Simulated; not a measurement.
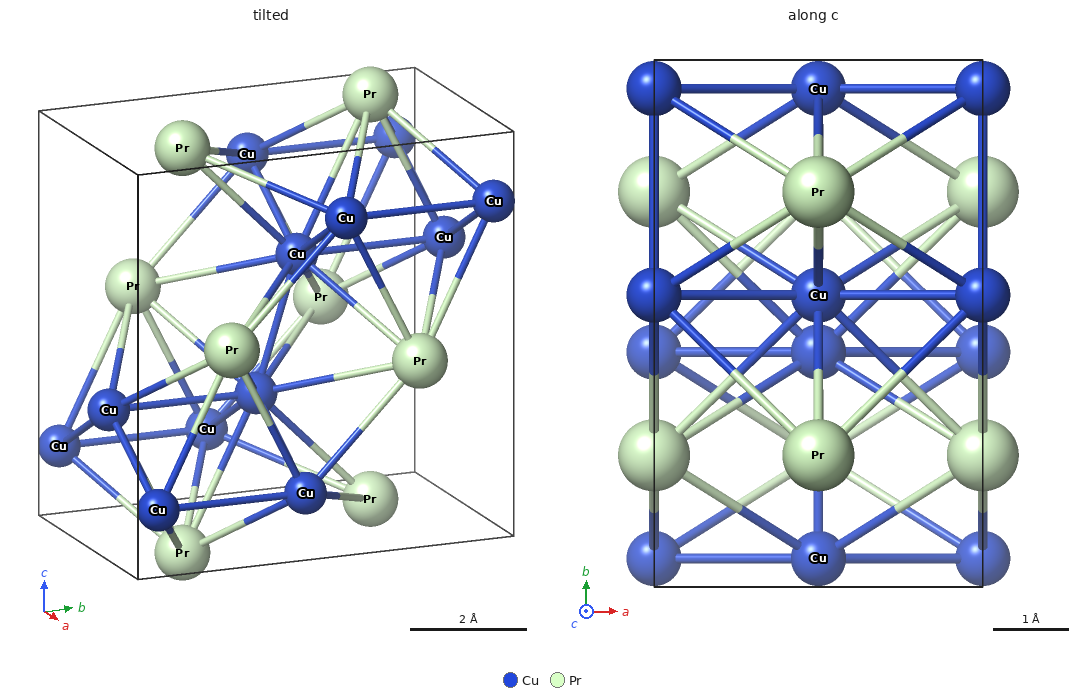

The image is a ball-and-stick drawing of a crystal, viewed slightly off an axis and along the c axis. The lines enclose the conventional unit cell; boundary atoms appear with their images.

Unit-cell dimensions: a = 4.42 Å, b = 7.09 Å, c = 7.31 Å, α = 90.00°, β = 90.00°, γ = 90.00°.

Connected in the drawing: Cu–Cu up to 2.83 Å, Cu–Pr up to 3.37 Å (cut-off distances).

Question: What ratio of elements does the structure have?

Answer: PrCu2. The cell holds 4 Pr, 8 Cu, counting shared atoms by their share.

Question: What kind of lattice is this?

Answer: Body-centred orthorhombic.

Question: What is the Hermann-Mauguin symbol of the space group?

Answer: Imma (No. 74), with Cu on 8h and Pr on 4e.

It derives from a structure listed in the Materials Project. It was relaxed at fixed volume with DFT r2SCAN, scalar-relativistic, plane waves, PAW.

The r2SCAN fixed-volume relaxation behind this (6 atoms in its input) took 5.5 min of wall time on 4 threads of Arm Neoverse V2, with a peak memory of 2.4 GiB. The host was shared, and the program was a development build.
